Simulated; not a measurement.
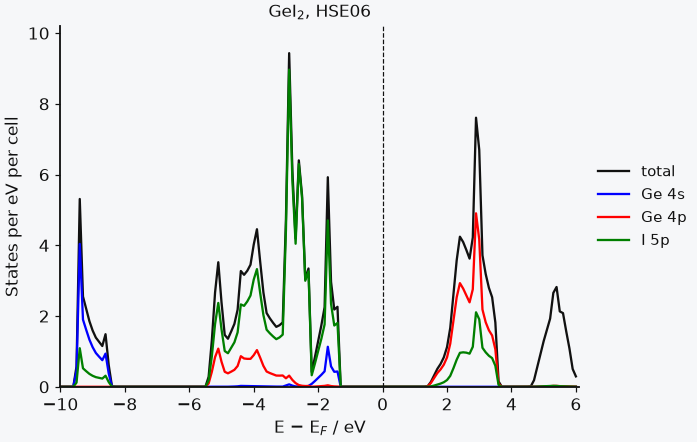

Density of states of GeI2, space group P-3m1, 3 atoms in the cell. Computed with an electronic-structure code: DFT HSE06, scalar-relativistic, plane waves, PAW, no spin polarisation, 6×6×4 k mesh, 420 eV cutoff. Energies are counted from the Fermi level. The partial curves are projected on Löwdin-orthogonalised atomic shells.

There is a gap; over the k points computed it is 2.70 eV. By projected weight, the top eV of the valence band is I 5p (80 %) and Ge 4s (15 %); the bottom eV of the conduction band is Ge 4p (75 %) and I 5p (20 %). The upper group of valence states starts about 4.1 eV under the valence-band top (which lies at −1.3 eV on this axis), with a gap beneath it; it holds about 12 electrons a cell.

Spin-orbit coupling is left out, which matters for I.

Cost: the HSE06 single point behind this (3 atoms in its input) took 13 min of wall time on 2 threads of Arm Neoverse V2. The host was shared, and the program was a development build.
